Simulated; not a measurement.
System: KBr, space group Fm-3m (No. 225).

The given structure:
```xyz
2
Lattice="0.0000 3.3000 3.3000 3.3000 0.0000 3.3000 3.3000 3.3000 0.0000" Properties=species:S:1:pos:R:3 pbc="T T T"
K     0.0000    0.0000    0.0000
Br    3.3000    3.3000    3.3000
```

How it was computed, with an electronic-structure code: volume and cell lengths of one structure relaxed by several density functionals; plane waves with PAW datasets, Γ-centred k mesh. All runs: no spin polarisation.

- occupations: Gaussian
- smearing width: 0.02 eV

The space group named is that of the starting cell.

Predict the volume by functional. The cases: PBE; LDA; PBE+D3(BJ).

LDA gives 32.35 Å³/atom, PBE+D3(BJ) 35.38 Å³/atom and PBE 37.61 Å³/atom.

```csv
functional,volume (Å³/atom),gap on the k mesh (eV)
PBE,37.61,4.316
LDA,32.35,4.319
PBE+D3(BJ),35.38,4.478
```

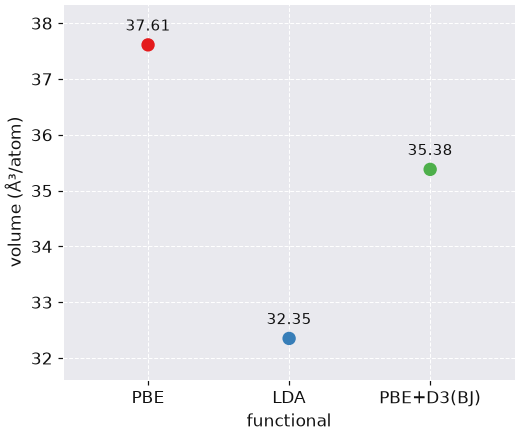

Timing: 3 of the runs behind this (inputs of 2 atoms) needed 4.4 to 6.6 s of wall time each, on one thread of Arm Neoverse V1 or Arm Neoverse V2. The hosts were shared, and the program was a development build.
